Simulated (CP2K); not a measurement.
System: GaN (space group Fm-3m).

Calculation (CP2K 2026.2): DFT in Gaussian orbitals with a plane-wave density, no spin polarisation; energies at scaled volumes of the given cell, shape and fractions fixed, counted from the fit's minimum, third-order Birch-Murnaghan fit. All runs: no spin polarisation.

```
       setting        value
        k mesh     11×11×11
   occupations  Fermi–Dirac
density cutoff      6123 eV
```

Settings that differ: PBEsol: potentials GTH-PBE-with-UZH-TZVP-basis, smearing width 0.0259 eV; LDA: potentials GTH-PADE-with-UZH-TZVP-basis, smearing width 0.1 eV.

What does the calculation give for the pressure against volume, with one curve for each functional? The cases: PBEsol; LDA.

The fitted equilibrium volumes, smallest first, are LDA 9.282, PBEsol 9.553 Å³/atom. The fitted bulk moduli, smallest first, are PBEsol 225.6, LDA 241.0 GPa. For PBEsol, the pressure falls from 10.76 GPa at volume 9.15 Å³/atom to −14.22 GPa at 10.32 Å³/atom, and changes sign near 9.55 Å³/atom. For LDA, the pressure falls from 3.57 GPa at volume 9.15 Å³/atom to −19.89 GPa at 10.32 Å³/atom, and changes sign near 9.29 Å³/atom.

PBEsol:
| volume (Å³/atom) | pressure (GPa) |
| --- | --- |
| 9.15 | 10.76 |
| 9.35 | 5.25 |
| 9.54 | 0.33 |
| 9.73 | −4.05 |
| 9.93 | −7.94 |
| 10.12 | −11.34 |
| 10.32 | −14.22 |

LDA:
| volume (Å³/atom) | pressure (GPa) |
| --- | --- |
| 9.15 | 3.57 |
| 9.35 | −1.61 |
| 9.54 | −6.20 |
| 9.73 | −10.25 |
| 9.93 | −13.85 |
| 10.12 | −17.05 |
| 10.32 | −19.89 |

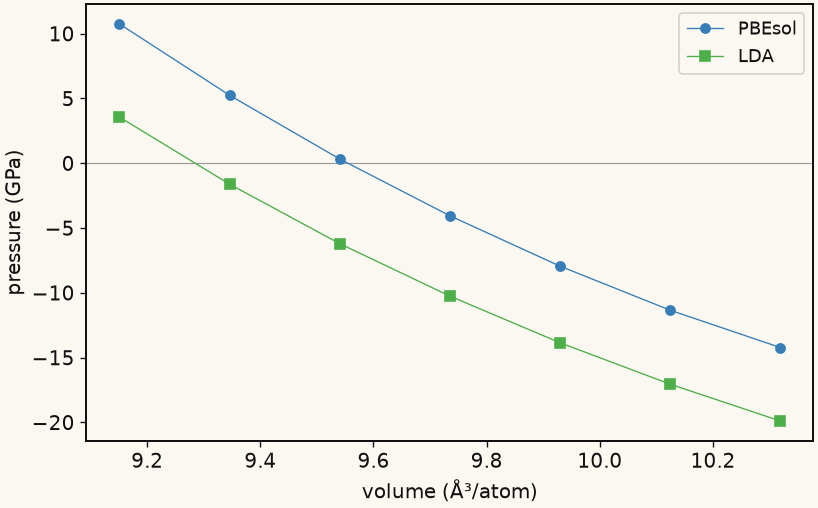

Wall times with 2 atoms in the input: LDA equation of state, 8.4 min; PBEsol equation of state, 9.2 min. They ran on one thread of AMD EPYC 9R45 (Zen 5). Each time covers all that its run computed. The hosts were shared with other jobs, which can slow a run.
